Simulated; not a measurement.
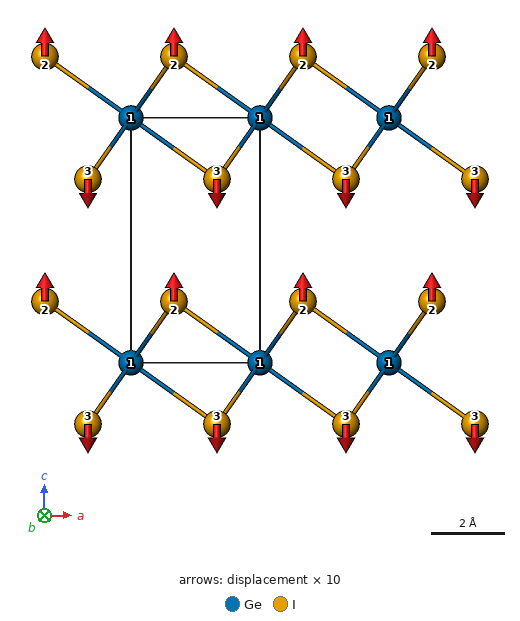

A relaxation of a crystal of GeI2 (set up in P-3m1). The starting structure is drawn; red arrows show the displacements, 10 times their true length.

A ball-and-stick model of the cell of the calculation, repeated 2 × 1 × 1 with one cell outlined, seen along the b axis.

Case: the database's cell, atoms relaxed.

These are results of an electronic-structure code, DFT PBE, scalar-relativistic, plane waves, PAW, not measurements.

Input file:
```yaml
crystal:
  lattice:
    - [4.1299978706, 0.0, 0.0]
    - [-2.0649989353, 3.5766830735, 0.0]
    - [0.0, 0.0, 6.79]
  atoms:
    - { symbol: Ge, position: [0.0, 0.0, 0.0] }
    - { symbol: I, position: [0.3333333333, 0.6666666667, 0.25] }
    - { symbol: I, position: [0.6666666667, 0.3333333333, 0.75] }
basis:
  ecutwfc: 420
kpoints:
  mp_grid: { grid: [9, 9, 4] }
hamiltonian:
  xc: pbe
scf:
  occupations: { method: gaussian, width: 0.02 }
output:
  forces: true
  stress: true
  eigenvalues: true
relax:
  adjacent_minimum: "off"
  f_tol: 0.01
  max_steps: 40
```

Command:
```bash
dft run input.yaml --threads 1 --pin off --max-ram 2560MiB --backend cpu --events-out ev --progress --plain --runs-dir out
```

Q: Atoms of which element are displaced furthest, and by how much?

A: Iodine: up to 0.082 Å, against 0.000 Å for germanium.

Q: Describe the change and its energy.

A: Over 3 geometry steps the energy falls by 37.9 meV per cell of the calculation. The largest force component goes from 0.46 to 0.001 eV/Å. The largest moves, 0.082 Å, are those of I2 and I3. I3 goes along −c. Ge stays in place. The lattice vectors keep their values. Near-neighbour distances that change, for instance: Ge1–I2 2.927 → 2.975 Å. The space group stays P-3m1 (No. 164).

The PBE relaxation behind this (3 atoms in its input) took 24 s (wall time) on one thread of Arm Neoverse V1. The host was shared, and the program was a development build.
